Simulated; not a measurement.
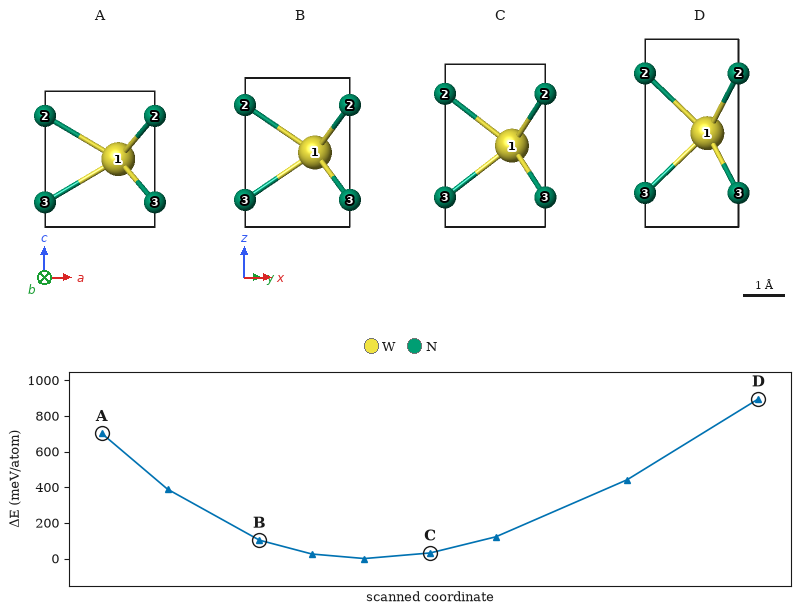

Frames of a one-coordinate scan of crystalline WN2 (P-6m2). x, y and z are the Cartesian axes of the input. The picture is a ball-and-stick view of the cell of the calculation, seen along the b axis.

Theory: DFT PBE, scalar-relativistic, plane waves, PAW. Set-up: plane-wave cutoff 420 eV; k-point mesh 12 × 12 × 8; occupations gaussian; smearing width 0.05 eV; no spin polarisation. Energies (free energies at the smearing named) are counted from the cell as listed in its source, which wasn't relaxed.

Which coordinate changes from frame to frame?

Answer. The ratio of the cell's length along z to its lengths across, counted as 1 for the reference, is changed at fixed volume (a c/a path), with the atoms kept at their fractional coordinates. In the frames the relative ratio is 0.80 (A), 0.92 (B), 1.05 (C), 1.30 (D). The lowest computed point lies at the relative ratio 1.00 (0 meV/atom). The end points stand at 702 meV/atom (0.80) and 896 meV/atom (1.30). The unrelaxed reference is under a pressure of 3.3 GPa. The distortion keeps the space group P-6m2. At the relative ratio 1.30 the cell of the drawing goes a 2.916 → 2.672 Å, b 2.916 → 2.672 Å, c 3.901 → 4.647 Å. The band gap on the mesh, 1.13 eV in the reference, closes at 0.80, 0.85, 1.20, 1.30.

Time and hardware: 9 of the runs behind this (PBE single point; inputs of 3 atoms) needed 1.8 to 2.7 s of wall time each (median 2 s), on one thread of Intel Xeon 6975P-C (Granite Rapids). Launch command: `dft run input.yaml --threads 1 --pin off --max-ram 2560MiB --backend cpu --events-out ev --progress --plain --runs-dir out`. The hosts were shared, and the program was a development build.
